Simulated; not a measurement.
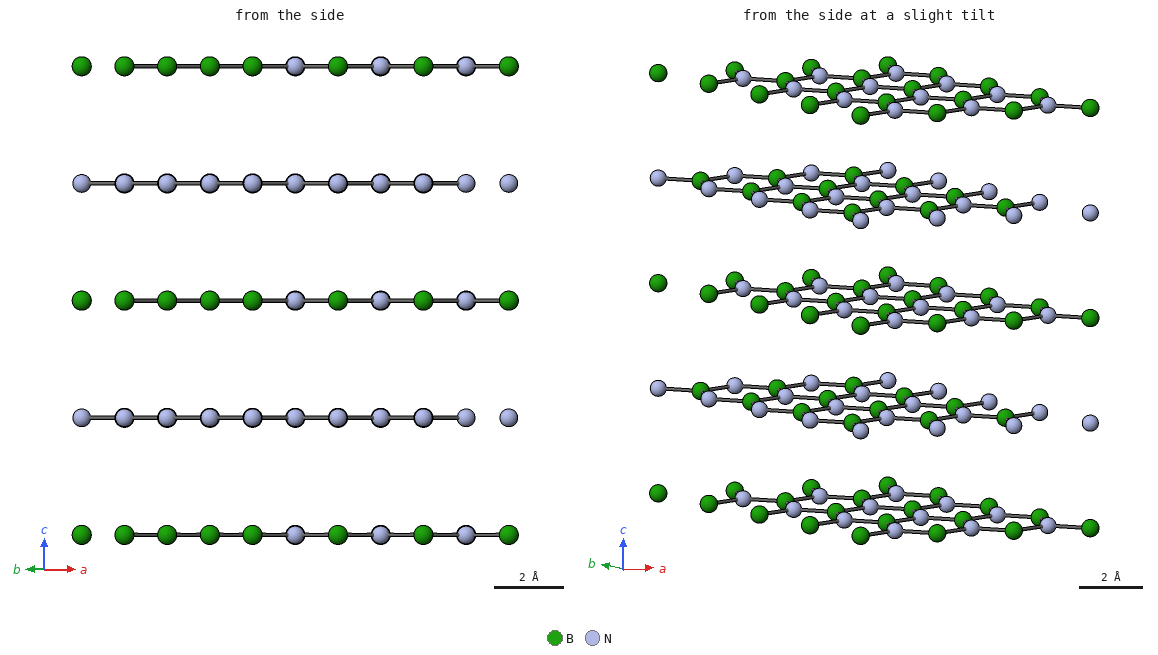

A ball-and-stick picture of a periodic slab, seen from the side and from the side at a slight tilt. The surface normal points up in side views; the vacuum is left out. 3×4 cells are drawn in the plane, with atoms at the edges repeated.

The cell holds 5 B, 5 N. The slab was cut from bulk BN (P-6m2).

With which atoms do the two faces end?

The top face ends in B and N, the bottom face in B and N. The two faces are alike.

What is its extent along the surface normal?

About 14 Å from the lowest to the highest atom.

Go down through the slab and list the planes.

Five planes: BN / BN / BN / BN / BN.

Which crystal face is exposed?

(0 0 1).

All computed values are from DFT r2SCAN, scalar-relativistic, plane waves, PAW. Settings: a 500 eV plane-wave basis, k-point mesh 12×12×1, Gaussian smearing of 0.05 eV, no spin polarisation.

What band alignment to vacuum does the top face give?

The valence edge lies 6.07 eV below it (ionisation potential) and the conduction edge 1.12 eV (electron affinity). These are Kohn-Sham band edges, only estimates of the true removal and addition energies, and on cut faces they can belong to dangling-bond states in place of the bulk bands.

It goes back to a structure based on an entry of the Crystallography Open Database, from which, or from its relaxed cell, a slab was cut. The atoms were relaxed in a fixed cell with DFT r2SCAN, scalar-relativistic, plane waves, PAW.

Cost: the r2SCAN relaxation behind this (10 atoms in its input) took 53 s on one thread (processor not recorded). The program was a development build.
